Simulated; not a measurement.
```yaml
crystal:
  lattice:
    - [3.82016, 0.00000, 0.00000]
    - [0.00000, 3.82016, 0.00000]
    - [0.00000, 0.00000, 17.86304]
  atoms:
    - { symbol: Sn, position: [0.75000, 0.25000, 0.22393] }
    - { symbol: O, position: [0.25000, 0.25000, 0.29007] }
    - { symbol: O, position: [0.75000, 0.75000, 0.29007] }
    - { symbol: Sn, position: [0.25000, 0.75000, 0.35621] }
    - { symbol: H, position: [0.25000, 0.00000, 0.44325] }
```

Relaxed with some atoms or directions held in place (force components of up to 0.7 eV/Å remain); PAW files of the earlier set (soft_1); the program warned that a starting moment wasn't kept; spin-polarised, but the moments vanished.

Computed with DFT PBE+D3(BJ), scalar-relativistic, plane waves, PAW.

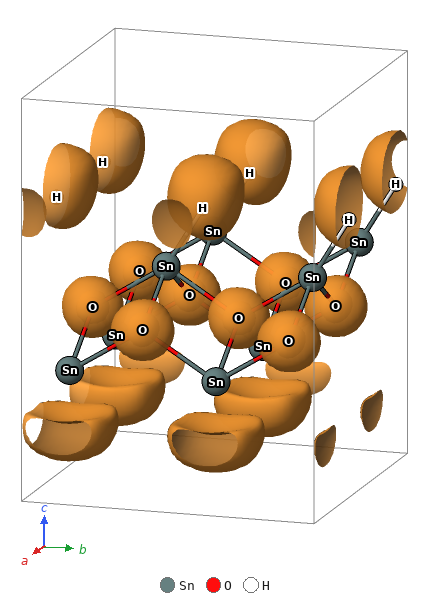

Sn₂HO₂ (slab). Isosurface of the ELF at 0.75 (orange), seen slightly off an axis. Core shells and regions of very low density are left out. Sticks mark near contacts.

### Where are the electrons localised?

The ELF exceeds this value in one region around a hydrogen nucleus, one lobe on Sn, pointing away from the bonds (lone pairs) and two regions wrapped around O (the valence shell of each), counted in one cell of 5 atoms. Counts are for one cell; the picture repeats the cell along the surface.

Values along some short contacts:
Sn–H (1.82 Å): the ELF climbs to about 1 towards the hydrogen. Sn–O (2.25 Å): the ELF peaks at about 0.85 in the valence shell of O, 0.6 Å from its nucleus, and is about 0.20 at the midpoint (no localised pair shows between them).

### Does the calculation give a band gap?

It is metallic or semimetallic at this level of theory: no gap opens.

Run time: a run of the PBE+D3(BJ) relaxation behind this (5 atoms in its input) took 3.1 min of wall time on one thread of Intel Xeon Platinum 8259CL (Skylake/Cascade Lake), with a peak memory of 0.55 GiB. Command: `dft run input.yaml --threads 1 --pin off --max-ram 3072MiB --backend cpu --events-out ev --progress --plain --runs-dir out`. The host was shared, and the program was a development build.
